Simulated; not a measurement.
```xyz
8
Lattice="7.0042 0.0000 0.0000 0.0000 7.0042 0.0000 0.0000 0.0000 7.0042" Properties=species:S:1:pos:R:3 pbc="T T T"
Cs    0.0000    0.0000    0.0000
Cs    3.5021    3.5021    0.0000
Cs    3.5021    0.0000    3.5021
Cs    0.0000    3.5021    3.5021
Cl    3.5021    0.0000    0.0000
Cl    0.0000    3.5021    0.0000
Cl    0.0000    0.0000    3.5021
Cl    3.5021    3.5021    3.5021
```

Space group Fm-3m; a cell that goes back to a database of computed crystals (as listed there, or changed since), not necessarily the ambient phase; started from the database structure prototype, which need not be the ambient phase.

Computed with an electronic-structure code, DFT, PBE with spin-orbit coupling, plane waves, PAW.

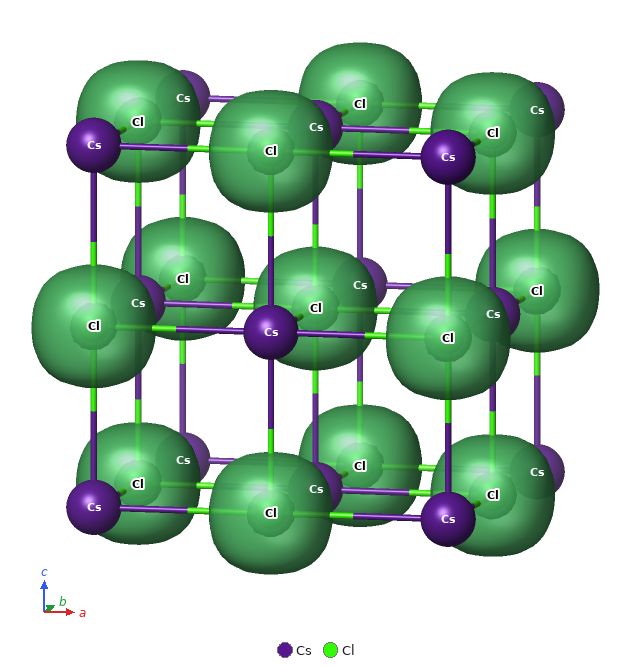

CsCl. Isosurface of the electron localisation function at 0.75 (green), seen slightly off an axis. Core shells and regions of very low density are left out. Sticks mark near contacts.

In a PAW calculation such maps are meaningful between the atoms, not at the nuclei.

What do the ELF domains correspond to?

Answer. At this value the surface marks out four regions wrapped around Cl (the valence shell of each), counted in one cell of 8 atoms. Regions shared between cells count once. Profiles from the grid: Cs–Cl (3.50 Å): the ELF is about 0.05 at the midpoint; an ionic contact with no shared pair.

Metal or insulator at this level of theory?

Answer. It is gapped, with a Kohn–Sham gap of 4.9 eV at the computed k-points (the band edges may lie off the mesh, which would make the gap smaller).

Time and hardware: the run behind this (2 atoms in its input) took 15 s of wall time on one NVIDIA H100 GPU, with 2 threads of AMD EPYC 7R13 (Zen 3). The host was shared, so the time is rough. The program was a development build.
